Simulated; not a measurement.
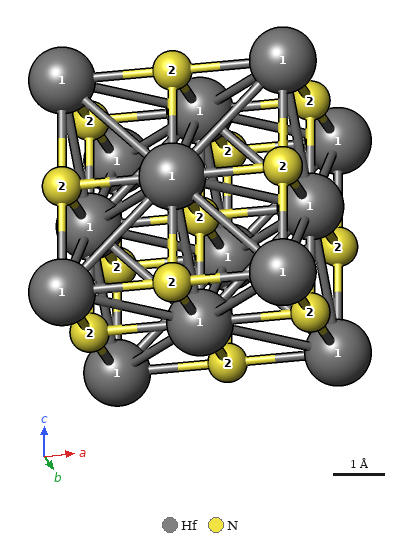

The structure as given in the input (ball-and-stick view of the cell 4 times as large as that of the calculation, set on its symmetry axes, seen at an oblique angle; atoms are numbered from 1 in the order of the input). An atom can appear more than once, as a periodic image.

**HfN: geometry relaxation**

System: HfN (Fm-3m, 2 atoms in the cell).
Method: DFT PBEsol, scalar-relativistic, plane waves, PAW, no spin polarisation.

The structure derives from a Materials Project entry. Figures and captions count atoms from 1; the log counts them from 0 in places.

The program's output
```
Engine: dft, aarch64-unknown-linux-gnu
Pseudopotentials: kind: paw
Pseudopotential: Hf, paw, valence charge 26, recommended cutoff 420 eV (normal), Hf.paw
Pseudopotential: N, paw, valence charge 5, recommended cutoff 420 eV (normal), N.paw
Functional definition: PBEsol
  exchange = pbesol_x
  correlation = pbesol_c
Crystal: 2 atoms, lattice volume = 22.960 Å³
Basis set: ecut = 420 eV, 459 PW (Γ), exchange–correlation on 48×48×48 points (8 copies of the dense FFT grid, shifted against one another)
Bands: 20, of which v1, the nominal top of the filled ones, is band 16 counted from 1 (15 counted from 0)
Symmetry: 48 space group operations
Space group: Fm-3m (ITA 225), of the structure as read, at distance tolerance 2.8e-5 Å
k-points: 145 of 4096
Non-local potential: Hf, projectors of the file, l = 0: 3, l = 1: 2, l = 2: 2, l = 3: 3
Non-local potential: N, projectors of the file, l = 0: 2, l = 1: 2, l = 2: 1
PAW form: soft (Blöchl's): semilocal exchange-correlation on the pseudo side does not see the compensation charge
PAW frozen core: Hf, regenerated for the run's functional, and the local potential with it (the file was generated under x = pbe(κ = 0.804, μ = 0.2195149727645171), c = pbe(β = 0.06672455060314922))
PAW frozen core: N, regenerated for the run's functional, and the local potential with it (the file was generated under x = pbe(κ = 0.804, μ = 0.2195149727645171), c = pbe(β = 0.06672455060314922))
PAW one-centre angular grid: Hf, 590 points (default); XC on 64 Gauss nodes
PAW one-centre angular grid: N, 110 points (default); XC on 64 Gauss nodes
Initial density: superposition of atomic densities (neutral atoms: chi_scale 0, normalization atom), corrected by the library's trained network
Initial wavefunctions: pseudopotential atomic-orbital guess
Functional: x = pbesol(κ = 0.804, μ = 0.12345679012345678), c = pbesol(β = 0.046)
SCF iter   1: F=—  HF=-15980.254326 eV  |F-HF|=—  |Δ(HF+E_count)|=         —  Δρ=8.40e-3  dr2=1.42e-2  ethr=1.77e-3  ⟨swp⟩=4.9  Hψ=12111  notcnv=0
preconditioner: auto → Kerker (q_TF=auto, 2.868 Å⁻¹)  [metal: Δε(μ)=0.004 eV  Ē_g=18.978 eV  σ=0.100 eV  W_gap=0.02  n_scr=14 (ndim 8)  ℏωp=41.7 eV  f_vac=0.000  D(μ)=0.63/eV (n_scr^D=0)]
SCF iter   2: F=—  HF=-15980.250476 eV  |F-HF|=—  |Δ(HF+E_count)|=   3.85e-3  Δρ=2.37e-3  dr2=9.44e-4  ethr=4.58e-5  ⟨swp⟩=1.7  Hψ=4352  notcnv=0
SCF iter   3: F=—  HF=-15980.250261 eV  |F-HF|=—  |Δ(HF+E_count)|=   2.16e-4  Δρ=8.79e-4  dr2=1.20e-4  ethr=3.04e-6  ⟨swp⟩=2.0  Hψ=3351  notcnv=0
SCF iter   4: F=—  HF=-15980.250245 eV  |F-HF|=—  |Δ(HF+E_count)|=   1.55e-5  Δρ=3.28e-4  dr2=1.59e-5  ethr=3.88e-7  ⟨swp⟩=2.0  Hψ=5117  notcnv=0
SCF iter   5: F=—  HF=-15980.250218 eV  |F-HF|=—  |Δ(HF+E_count)|=   2.75e-5  Δρ=9.38e-5  dr2=1.32e-6  ethr=5.12e-8  ⟨swp⟩=2.3  Hψ=5118  notcnv=0
SCF iter   6: F=—  HF=-15980.250219 eV  |F-HF|=—  |Δ(HF+E_count)|=   1.54e-6  Δρ=1.89e-5  dr2=5.36e-8  ethr=3.23e-10  ⟨swp⟩=8.1  Hψ=21579  notcnv=0
SCF iter   7: F=-15980.250219 eV  HF=-15980.250219 eV  |F-HF|=1.21e-8  |Δ(HF+E_count)|=   9.04e-8  Δρ=4.80e-6  dr2=3.83e-9  ethr=1.73e-10  ⟨swp⟩=9.0  Hψ=18980  notcnv=0
SCF 1 converged in 7 iterations: F = -15980.250219 eV  dr2 = 3.83e-9
  greatest PAW one-centre occupation: 0.998 electrons in one spin orbital (limit 2), on the Hf atom at site 0 (counted from 0), in its partial waves of l = 3
relax step   1: F+E_penalty+E_count = -15980.25021899 eV  Δ(F+E_penalty+E_count) = +0.000e0 eV  max|allowed force component| = 9.138e-30 eV/Å  Δτ_max = 0.0000 Å  P = -1.897 GPa  Ω = 22.960 Å³  (7 SCF iters, dr2 threshold 1.00e-7 eV, accepted)
Crystal: 2 atoms, lattice volume = 22.727 Å³
Initial density: handed on by an earlier stage of this run
Initial wavefunctions: those handed on with the density
iter 1 solved again at ethr=1.45e-6 eV; its pass at ethr=3.10e-3 eV (dr2=4.50e-4 eV) is discarded
SCF iter   1: F=—  HF=-15980.251735 eV  |F-HF|=—  |Δ(HF+E_count)|=         —  Δρ=1.39e-3  dr2=4.31e-4  ethr=1.45e-6  ⟨swp⟩=2.2  Hψ=14212  notcnv=0
preconditioner: auto → Kerker (q_TF=auto, 2.873 Å⁻¹)  [metal: Δε(μ)=0.012 eV  Ē_g=19.054 eV  σ=0.100 eV  W_gap=0.07  n_scr=14 (ndim 8)  ℏωp=41.9 eV  f_vac=0.000  D(μ)=0.61/eV (n_scr^D=0)]
SCF iter   2: F=—  HF=-15980.251642 eV  |F-HF|=—  |Δ(HF+E_count)|=   9.32e-5  Δρ=3.24e-4  dr2=2.29e-5  ethr=1.39e-6  ⟨swp⟩=2.0  Hψ=3876  notcnv=0
SCF iter   3: F=—  HF=-15980.251637 eV  |F-HF|=—  |Δ(HF+E_count)|=   5.18e-6  Δρ=1.62e-4  dr2=5.19e-6  ethr=7.38e-8  ⟨swp⟩=2.0  Hψ=4766  notcnv=0
SCF iter   4: F=—  HF=-15980.251637 eV  |F-HF|=—  |Δ(HF+E_count)|=   2.82e-7  Δρ=1.01e-4  dr2=2.41e-6  ethr=1.67e-8  ⟨swp⟩=2.0  Hψ=4640  notcnv=0
SCF iter   5: F=-15980.251636 eV  HF=-15980.251636 eV  |F-HF|=4.42e-8  |Δ(HF+E_count)|=   1.16e-6  Δρ=1.75e-5  dr2=7.06e-8  ethr=6.45e-10  ⟨swp⟩=6.8  Hψ=20526  notcnv=0
SCF 2 converged in 5 iterations: F = -15980.251636 eV  dr2 = 7.06e-8
relax step   2: F+E_penalty+E_count = -15980.25163613 eV  Δ(F+E_penalty+E_count) = -1.417e-3 eV  max|allowed force component| = 7.757e-30 eV/Å  Δτ_max = 0.0000 Å  P = +1.021 GPa  Ω = 22.727 Å³  energy of the carried Pulay correction = +7.618e-4 eV  (5 SCF iters, dr2 threshold 2.00e-7 eV, accepted)
Crystal: 2 atoms, lattice volume = 22.808 Å³
iter 1 solved again at ethr=1.79e-7 eV; its pass at ethr=3.10e-3 eV (dr2=5.56e-5 eV) is discarded
SCF iter   1: F=—  HF=-15980.251638 eV  |F-HF|=—  |Δ(HF+E_count)|=         —  Δρ=4.87e-4  dr2=5.31e-5  ethr=1.79e-7  ⟨swp⟩=2.0  Hψ=13998  notcnv=0
preconditioner: auto → Kerker (q_TF=auto, 2.871 Å⁻¹)  [metal: Δε(μ)=0.010 eV  Ē_g=19.045 eV  σ=0.100 eV  W_gap=0.06  n_scr=14 (ndim 8)  ℏωp=41.9 eV  f_vac=0.000  D(μ)=0.62/eV (n_scr^D=0)]
SCF iter   2: F=—  HF=-15980.251625 eV  |F-HF|=—  |Δ(HF+E_count)|=   1.32e-5  Δρ=1.06e-4  dr2=2.44e-6  ethr=1.71e-7  ⟨swp⟩=2.0  Hψ=3862  notcnv=0
SCF iter   3: F=—  HF=-15980.251626 eV  |F-HF|=—  |Δ(HF+E_count)|=   3.03e-7  Δρ=5.33e-5  dr2=5.59e-7  ethr=6.45e-10  ⟨swp⟩=10.7  Hψ=26714  notcnv=0
SCF iter   4: F=—  HF=-15980.251626 eV  |F-HF|=—  |Δ(HF+E_count)|=   1.52e-7  Δρ=3.69e-5  dr2=3.05e-7  ethr=6.45e-10  ⟨swp⟩=9.4  Hψ=23399  notcnv=0
SCF iter   5: F=-15980.251626 eV  HF=-15980.251626 eV  |F-HF|=7.29e-9  |Δ(HF+E_count)|=   1.44e-7  Δρ=6.25e-6  dr2=1.00e-8  ethr=6.45e-10  ⟨swp⟩=8.5  Hψ=18417  notcnv=0
SCF 3 converged in 5 iterations: F = -15980.251626 eV  dr2 = 1.00e-8
relax step   3: F+E_penalty+E_count = -15980.25162554 eV  Δ(F+E_penalty+E_count) = +1.059e-5 eV  max|allowed force component| = 6.048e-30 eV/Å  Δτ_max = 0.0000 Å  P = -0.009 GPa  Ω = 22.808 Å³  energy of the carried Pulay correction = +4.962e-4 eV  (5 SCF iters, dr2 threshold 2.00e-7 eV, accepted)
Initial wavefunctions: pseudopotential atomic-orbital guess (no wavefunctions were taken with the density)
iter 1 solved again at ethr=8.22e-9 eV; its pass at ethr=3.10e-3 eV (dr2=2.55e-6 eV) is discarded
SCF iter   1: F=—  HF=-15980.251153 eV  |F-HF|=—  |Δ(HF+E_count)|=         —  Δρ=3.66e-5  dr2=5.96e-8  ethr=8.22e-9  ⟨swp⟩=3.7  Hψ=21473  notcnv=0
preconditioner: auto → Kerker (q_TF=auto, 2.871 Å⁻¹)  [metal: Δε(μ)=0.011 eV  Ē_g=19.042 eV  σ=0.100 eV  W_gap=0.06  n_scr=14 (ndim 8)  ℏωp=41.9 eV  f_vac=0.000  D(μ)=0.61/eV (n_scr^D=0)]
SCF iter   2: F=—  HF=-15980.251152 eV  |F-HF|=—  |Δ(HF+E_count)|=   1.72e-6  Δρ=1.94e-5  dr2=2.22e-8  ethr=1.92e-10  ⟨swp⟩=2.0  Hψ=4708  notcnv=0
SCF iter   3: F=—  HF=-15980.251152 eV  |F-HF|=—  |Δ(HF+E_count)|=   8.79e-9  Δρ=1.01e-5  dr2=4.74e-9  ethr=7.16e-11  ⟨swp⟩=2.0  Hψ=5045  notcnv=0
SCF iter   4: F=—  HF=-15980.251152 eV  |F-HF|=—  |Δ(HF+E_count)|=   4.85e-9  Δρ=1.53e-6  dr2=2.60e-10  ethr=1.53e-11  ⟨swp⟩=2.0  Hψ=5160  notcnv=0
SCF iter   5: F=—  HF=-15980.251152 eV  |F-HF|=—  |Δ(HF+E_count)|=  1.09e-11  Δρ=8.12e-7  dr2=7.17e-11  ethr=1.00e-12  ⟨swp⟩=2.0  Hψ=5155  notcnv=0
SCF iter   6: F=-15980.251152 eV  HF=-15980.251152 eV  |F-HF|=3.64e-12  |Δ(HF+E_count)|=  3.27e-11  Δρ=1.26e-7  dr2=1.98e-12  ethr=1.00e-12  ⟨swp⟩=5.8  Hψ=13383  notcnv=0
SCF 4 converged in 6 iterations: F = -15980.251152 eV  dr2 = 1.98e-12
relax step   4: F+E_penalty+E_count = -15980.25115162 eV  Δ(F+E_penalty+E_count) = +4.739e-4 eV  max|allowed force component| = 5.654e-30 eV/Å  Δτ_max = 0.0000 Å  P = -0.036 GPa  Ω = 22.808 Å³  stress off target by 3.64e-2 GPa  SCF on the basis re-selected at this cell (its energy is not comparable with the rows above)  (6 SCF iters)
```

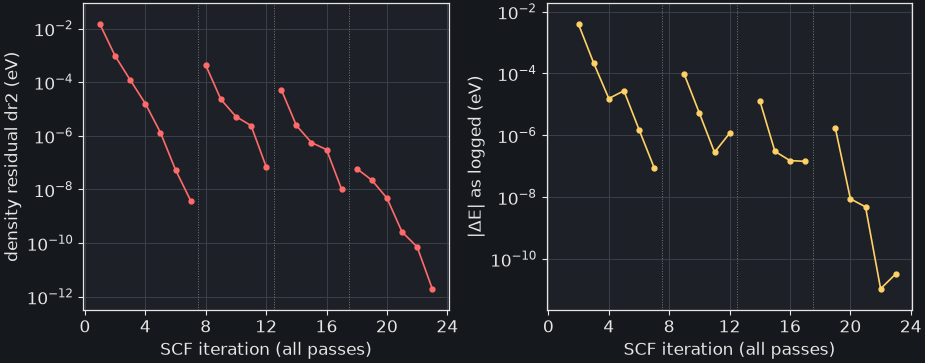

Convergence of the self-consistent field: density residual dr2 and size of the energy change against the SCF iteration. The dotted lines part the SCF passes of the relaxation: geometry steps, rejected trials and re-solves on a re-selected basis. The passes take 7, 5, 5 and 6 iterations.

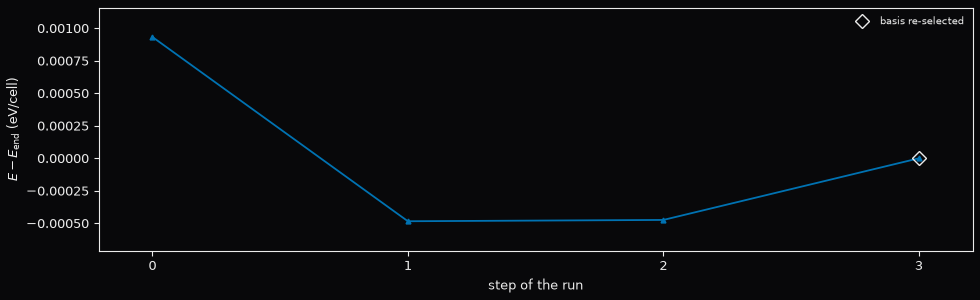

Progress of the relaxation, step by step (the first geometry is step 0 here and step 1 in the log). After 2 geometry steps the energy has fallen by 1.4 meV per cell of the calculation. All forces vanish by symmetry, so only the cell relaxes. Pressure: −1.90 GPa at the start and −0.04 GPa at the end. No atom moves by more than 0.005 Å relative to the cell. A last SCF at the same geometry on a re-selected plane-wave basis shifts the energy by +0.5 meV per cell of the calculation.

```
basis re-selected at this cell: Δ(F+E_penalty+E_count) = +4.739e-4 eV, ΔP = -0.027 GPa vs the last step (what re-selecting the basis moved, of the pressure what is left beyond the Pulay correction that the steps carried, after the strain that the cell walked since its last selection, with what the two solves' SCF thresholds leave and, on support functions, any second-order correction that the steps lacked; it is no measure of the basis error at this ecutwfc). This SCF's stress stands 3.64e-2 GPa from its target on what of the cell is left free (relax.cell.stress_tol is 5.00e-2 GPa) and its largest allowed force component is 5.65e-30 eV/Å (relax.f_tol is 5.00e-3 eV/Å): within both
SCF converged after 6 iterations
Free energy (F): -15980.251152 eV
Harris-Foulkes:  -15980.251152 eV  (|F-HF|=3.64e-12)
Internal energy: -15980.248079 eV  (E = F + TS)
E sigma→0 (E₀):  -15980.249615 eV
Entropy (-TS):   -0.003072 eV (-1.536 meV/atom)
Fermi energy:    23.965173 eV
--- Per-component energies (eV) ---
  E_band       = 186.795967
  E_kinetic    = 557.393805
  E_local      = -4694.030889  (includes V_loc(G=0)·N_el)
  E_nonlocal   = -1192.586009
  E_hartree    = 2229.862977
  E_xc         = -359.054695
  E_vxc        = -344.581032  (∫ρ·V_xc dr)
  E_paw        = -6929.697751  (= ΣΔE_a)
  E_vpaw       = 1400.874017  (= ΣTr[D̂ρ^β])
  E_aug_tail   = 0.000093  (compensation charges beyond the density's cutoff)
  E_ewald      = -5593.414801
  E_core_change = 1.279190  (= ΣΔE_core)
  E_smearing   = -0.003072  (= −TS)
  E_closure    = -0.000000  (closes the sum)
  Σ components = -15980.251152   (vs F -15980.251152, Δ=0.00e0)
--- Forces (eV/Å), atoms counted from 1 ---
  atom   1  Hf    -0.00000000     0.00000000     0.00000000
  atom   2  N      0.00000000    -0.00000000    -0.00000000
  max |Σ_I F_I| component: 8.68e-30 eV/Å
--- Stress (GPa, compression-positive) ---
       -0.036440      -0.000000      -0.000000
       -0.000000      -0.036440      -0.000000
       -0.000000      -0.000000      -0.036440
  P = ⅓ Tr σ = -0.0364 GPa (-0.364 kbar)
--- Band table (eV; the first three rows and the last of 145) ---
  k-point 0: bands = ["-38.6652", "-7.0670", "-7.0670", "-7.0670", "6.4494", "11.3871", "11.3871", "11.3871", "11.4234", "11.5273", "11.5273", "11.5273", "21.0585", "21.0585", "21.0585", "23.5656", "23.5656", "23.5656", "25.8425", "25.9145"]
  k-point 1: bands = ["-38.6627", "-7.1096", "-7.0705", "-7.0705", "6.5413", "11.3879", "11.3906", "11.3906", "11.4254", "11.5243", "11.5243", "11.5274", "20.6379", "20.8060", "20.8060", "23.6945", "23.7067", "23.7067", "26.1348", "26.2311"]
  k-point 2: bands = ["-38.6557", "-7.2288", "-7.0803", "-7.0803", "6.8045", "11.3912", "11.4007", "11.4007", "11.4315", "11.5161", "11.5161", "11.5278", "19.7052", "20.2263", "20.2263", "23.9114", "24.0726", "24.0726", "26.8771", "27.0482"]
  k-point 144: bands = ["-38.5785", "-7.6518", "-7.6518", "-7.4317", "8.1516", "11.4407", "11.4543", "11.4543", "11.4783", "11.4783", "11.5050", "11.5463", "17.7933", "18.4714", "18.4714", "25.1115", "25.1115", "29.5890", "29.6109", "30.1919"]
--- Relaxed structure (3 steps of the walk, 3 accepted, 1 SCFs on fresh bases) ---
  F+E_penalty+E_count = -15980.25115162 eV   max|allowed force component| = 5.654e-30 eV/Å   (the final SCF, on the basis selected at the relaxed cell)
  cell:  # Å, volume = 22.8076 Å³
    - [-4.2892682542539036e-35, 2.2508679204077597, 2.2508679204077597]
    - [2.2508679204077597, -1.0351467226594427e-33, 2.2508679204077597]
    - [2.2508679204077597, 2.2508679204077597, -1.8423452101363203e-33]
  atoms:
    - { symbol: Hf, position: [-2.8902835163931848e-36, 2.890283516393084e-36, 2.8902835163898485e-36] }
    - { symbol: N, position: [0.5, 0.5, 0.5] }
```

Trajectory as extended XYZ (Å, eV, eV/Å), 4 frames, from step=1 to step=4
```
2
Lattice="0.0000 2.2559 2.2559 2.2559 0.0000 2.2559 2.2559 2.2559 0.0000" Properties=species:S:1:pos:R:3:forces:R:3 step=1 energy=-15980.25022 pressure_GPa=-1.90
Hf    0.0000    0.0000    0.0000    0.0000   0.0000   0.0000
N     2.2559    2.2559    2.2559    0.0000   0.0000   0.0000
2
Lattice="0.0000 2.2482 2.2482 2.2482 0.0000 2.2482 2.2482 2.2482 0.0000" Properties=species:S:1:pos:R:3:forces:R:3 step=2 energy=-15980.25164 pressure_GPa=1.02
Hf    0.0000    0.0000    0.0000    0.0000   0.0000   0.0000
N     2.2482    2.2482    2.2482    0.0000   0.0000   0.0000
2
Lattice="0.0000 2.2509 2.2509 2.2509 0.0000 2.2509 2.2509 2.2509 0.0000" Properties=species:S:1:pos:R:3:forces:R:3 step=3 energy=-15980.25163 pressure_GPa=-0.01
Hf    0.0000    0.0000    0.0000    0.0000   0.0000   0.0000
N     2.2509    2.2509    2.2509    0.0000   0.0000   0.0000
2
Lattice="0.0000 2.2509 2.2509 2.2509 0.0000 2.2509 2.2509 2.2509 0.0000" Properties=species:S:1:pos:R:3:forces:R:3 step=4 energy=-15980.25115 pressure_GPa=-0.04
Hf    0.0000    0.0000    0.0000    0.0000   0.0000   0.0000
N     2.2509    2.2509    2.2509    0.0000   0.0000   0.0000
```

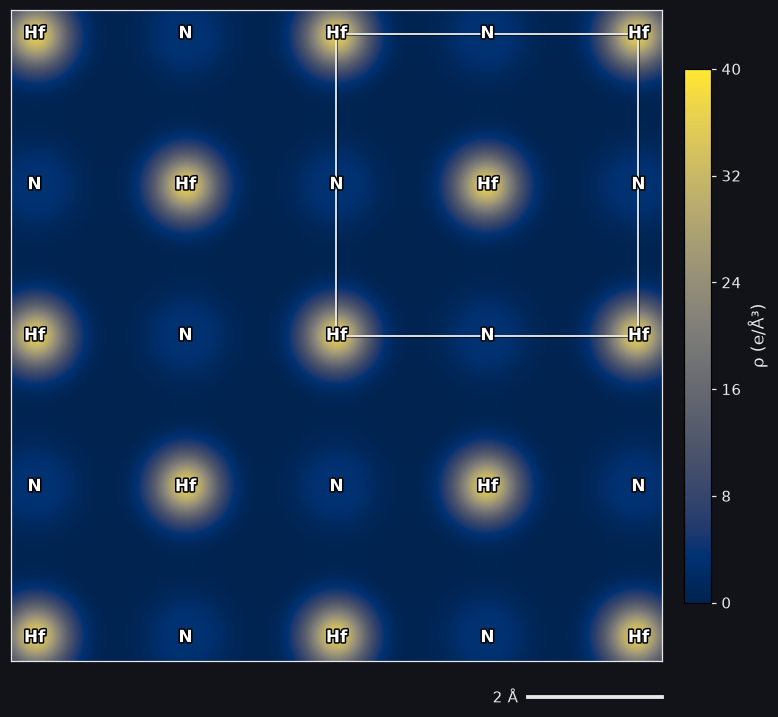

Valence charge density (pseudo) on the (001) plane of the conventional cell. Atoms in the plane: Hf and N. Hf–N (2.25 Å): ρ is about 0.53 e/Å³ halfway. Hf–Hf (3.18 Å): ρ at the midpoint is about 0.19 e/Å³. Away from the nuclei the density in this plane falls to 0.19 e/Å³ at its lowest. In a PAW calculation such maps are meaningful between the atoms, not at the nuclei.

This output came from the following input.

Input
```yaml
crystal:
  lattice:
    - [0.0, 2.2558601243, 2.2558601243]
    - [2.2558601243, 0.0, 2.2558601243]
    - [2.2558601243, 2.2558601243, 0.0]
  atoms:
    - { symbol: Hf, position: [0.0, 0.0, 0.0] }
    - { symbol: "N", position: [0.5, 0.5, 0.5] }
basis:
  ecutwfc: 420
kpoints:
  mp_grid: { grid: [16, 16, 16] }
hamiltonian:
  xc: pbesol
scf:
  occupations: { method: gaussian, width: 0.1 }
output:
  forces: true
  stress: true
  eigenvalues: true
  write_density: true
  write_potential: true
  elf: true
  volumetric_format: npy
relax:
  adjacent_minimum: "off"
  f_tol: 0.005
  max_steps: 80
  cell: { stress_tol: 0.05 }
```

Launched with:
```bash
dft run input.yaml --threads 1 --pin off --max-ram 2560MiB --backend cpu --events-out ev --progress --plain --runs-dir out
```

Summary

| quantity | value |
| --- | --- |
| outcome | converged |
| space group (tolerance 0.01 Å) | Fm-3m (225) |
| electrons treated | 31 |
| free energy | −15980.2512 eV |
| Fermi energy | 23.965 eV |
| gap on the k-point mesh | none (metallic) |
| pressure | −0.04 GPa |
| final volume | 22.81 Å³ |
| largest force (length of the vector) at the end | under 0.001 eV/Å |
| final cell | a = 3.183 Å, b = 3.183 Å, c = 3.183 Å, α = 60.00°, β = 60.00°, γ = 60.00° |
| hardware | 1 thread of Arm Neoverse V2, 128 GiB of memory available, shared host |
| wall time | 19 s |
| peak memory | 0.36 GiB |

Spin–orbit coupling is left out, which matters for Hf. The cell holds an odd number of electrons but the run has no spin polarisation.
